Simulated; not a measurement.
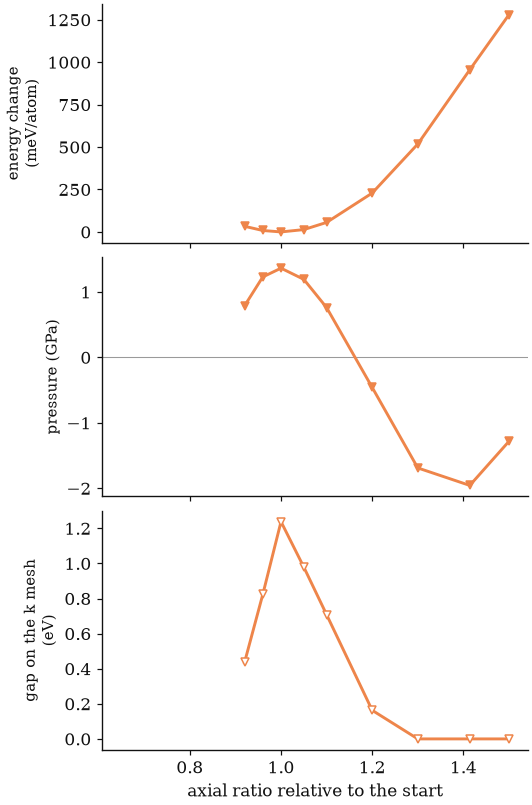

Plotted: energy change, pressure and gap on the k mesh against relative axial ratio for SiC, space group F-43m (No. 216).

The given structure:
```xyz
2
Lattice="0.0000 2.1740 2.1740 2.1740 0.0000 2.1740 2.1740 2.1740 0.0000" Properties=species:S:1:pos:R:3 pbc="T T T"
Si    0.0000    0.0000    0.0000
C     3.2610    3.2610    3.2610
```

Calculation: deformation of a crystal at fixed volume, lengths along the axis scaled against those across it, fractional coordinates fixed, by plane-wave density functional theory with PAW datasets, free energies less that of the undisturbed cell, pressure positive in compression; scalar-relativistic. Level: PBEsol, no spin polarisation.

| setting | value |
| --- | --- |
| wave cutoff | 420 eV |
| k mesh | 12×12×12 |
| occupations | Gaussian |
| smearing width | 0.05 eV |
| k shift | (0, 0, 0) (mesh steps) |
| start | as given |
| path | tetragonal |
| axis direction | (0, 0, 1) (Cartesian unit vector) |

The points at relative axial ratio 0.650, 0.707, 0.780 and 0.850 are left out of the plot. What values does the calculation give there?

```json
{"axial ratio relative to the start": "0.650", "energy change (meV/atom)": "587", "pressure (GPa)": "-11.9", "gap on the k mesh (eV)": "0.000"}
{"axial ratio relative to the start": "0.707", "energy change (meV/atom)": "416", "pressure (GPa)": "-8.1", "gap on the k mesh (eV)": "0.000"}
{"axial ratio relative to the start": "0.780", "energy change (meV/atom)": "237", "pressure (GPa)": "-3.9", "gap on the k mesh (eV)": "0.000"}
{"axial ratio relative to the start": "0.850", "energy change (meV/atom)": "113", "pressure (GPa)": "-0.9", "gap on the k mesh (eV)": "0.000"}
```

Keep in mind: gap closes along the scan on a mesh chosen for the insulator; reference crystal is not relaxed.

Time and hardware: 13 of the runs behind this (PBEsol single point; inputs of 2 atoms) took 1.8 to 3.8 s of wall time each (median 3.6 s), on one thread (processor not recorded). Launch command: `dft run input.yaml --threads 1 --pin off --max-ram 1228MiB --backend cpu --events-out ev --progress --plain --runs-dir out`. The program was a development build.
